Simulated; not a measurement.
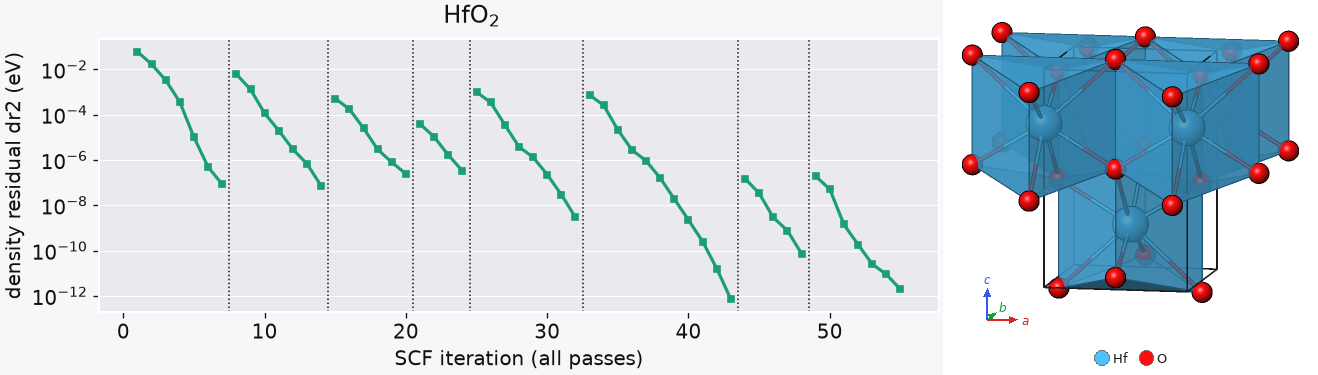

Beside the plot: the structure in its conventional cell.

The plot shows the SCF iterations of a calculation: density residual dr2. Each stretch between dotted lines is the SCF of one geometry step of a relaxation. The starting density is a sum of atomic densities corrected by a trained network. Pass 8 re-solves the same geometry on a plane-wave basis chosen afresh for the new cell.

HfO₂ (6 atoms in the cell), run with an electronic-structure code.

```
crystal:
  lattice:
    - [3.4695196022, 0.0, 0.0]
    - [0.0, 3.6036505147, 0.0]
    - [0.0, 0.0, 5.2416940084]
  atoms:
    - { symbol: Hf, position: [0.5, 0.5, 0.4980141737] }
    - { symbol: Hf, position: [0.0, 0.0, 0.0019858263] }
    - { symbol: O, position: [0.0, 0.5, 0.6973752512] }
    - { symbol: O, position: [0.5, 0.0, 0.8026247488] }
    - { symbol: O, position: [0.5, 0.0, 0.3046245502] }
    - { symbol: O, position: [0.0, 0.5, 0.1953754498] }
basis:
  ecutwfc: 500
kpoints:
  mp_grid: { grid: [6, 6, 6] }
hamiltonian:
  xc: r2scan
scf:
  occupations: { method: gaussian, width: 0.02 }
  max_iter: 60
output:
  forces: true
  eigenvalues: true
  stress: true
relax:
  adjacent_minimum: "off"
  f_tol: 0.008
  max_steps: 40
  cell: { stress_tol: 0.015, fix: [a, angles] }
  max_displacement: 5.0
```

Launched with:
```bash
dft run input.yaml --threads 1 --pin off --max-ram 2560MiB --backend cpu --events-out ev --progress --plain --runs-dir out
```

Q: Did the calculation converge?

A: Converged, in 55 iterations in all. There are 8 passes, of 7, 7, 6, 4, 8, 11, 5 and 7 iterations. In pass 6, the residual falls at every step. The relaxation met its thresholds.

Q: Is anything amiss with this input?

A: The input holds an odd setting (relaxation steps far too long). The SCF closed; whether the result suffers isn't judged here.
